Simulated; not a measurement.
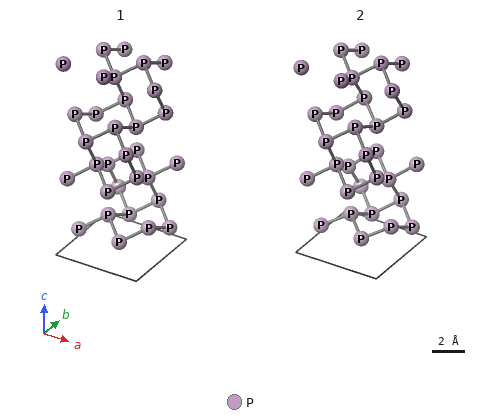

Two geometries of a slab of composition P (cut from the Cmce phase), drawn at one scale. One is the start of a relaxation, the other its converged end. Style: ball-and-stick. Shown: the 2 × 1 repeat of the cell, outlined in the plane, without the vacuum, from a free direction.

These are results of an electronic-structure code, DFT r2SCAN, scalar-relativistic, plane waves, PAW, not measurements. Settings: plane-wave cutoff 500 eV; k-point mesh 11 × 5 × 1; occupations gaussian; smearing width 0.05 eV; no spin polarisation; dipole correction; atoms relaxed in a fixed cell; force threshold 0.02 eV/Å; at most 60 steps.

Question: Which one is relaxed?

Answer: Structure 2 is the relaxed one. Case: (0 2 1) slab, atoms relaxed. The slab is the (0 2 1) face of P. The energy falls by 0.179 eV per cell of the calculation in 7 geometry steps. The largest force component goes from 1 to 0.018 eV/Å. The largest moves relative to the structure's centre, 0.28 Å, are those of P atoms. The lattice vectors keep their values. Among the contacts that change: P–P 2.211 → 2.141 Å, P–P 2.252 → 2.238 Å, P–P 2.252 → 2.261 Å, P–P 2.211 → 2.216 Å. Among the angles between lasting bonds that change: P–P–P 96.5° → 100.8°, P–P–P 103.8° → 100.9°, P–P–P 103.8° → 106.6°. The run took 7.8 min on 2 threads of Intel(R) Xeon(R) 6975P-C (Granite Rapids), on a shared host, peak memory 2.4 GiB.
